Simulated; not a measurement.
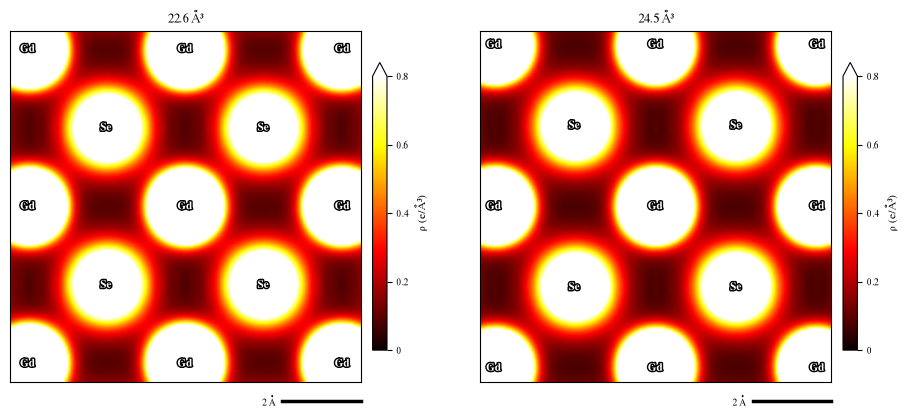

GdSe. The valence charge density (pseudo) of cells scaled evenly to different volumes (given per atom above each panel), on the (110) plane of each (indices in the axes of the cell below), at one length scale and on one colour scale.

Spin-polarised.

Theory: Kohn-Sham DFT of a periodic cell, PBEsol, built-in PAW.

The density is the valence pseudo-density of a PAW calculation; it isn't the true density close to the nuclei.

The largest cell:

```
Gd Se
1.0
     0.00000    2.90461    2.90461
     2.90461    0.00000    2.90461
     2.90461    2.90461    0.00000
Gd Se
1 1
Cartesian
  0.0000 0.0000 0.0000
  2.9046 2.9046 2.9046
```

| volume (Å³/atom) | Gd–Se contact in the plane (Å) | ρ at its midpoint (e/Å³) | pressure (GPa) | largest moment (μB) | 
| --- | --- | --- | --- | --- |
| 22.58 | 2.827 | 0.281 | 4.8 | 6.75 | 
| 24.02 | 2.886 | ? | ? | ? | 
| 24.51 | 2.905 | 0.245 | −2.0 | 6.75 | 

What values belong in the row with question marks?

Over the known rows ln ρ falls by 1.76 per Å of Gd–Se distance (the line through the two), which gives 0.253 e/Å³ at 2.886 Å; the calculation gives 0.253 e/Å³. For the pressure, a straight line in volume between the neighbouring rows gives −0.3 GPa; the calculation gives −0.6, lower because pressure rises ever faster on compression. For the largest moment, a straight line in volume between the neighbouring rows gives 6.75 μB; the calculation gives 6.75.

Timing: 3 timed runs behind this (PBEsol single point; inputs of 2 atoms) took 4.8 to 5.7 s of wall time each, on 2 threads of Arm Neoverse V1. Launch command: `dft run input.yaml --threads 2 --pin off --max-ram 5632MiB --backend cpu --events-out ev --progress --plain --runs-dir out`. The hosts were shared, and the program was a development build.
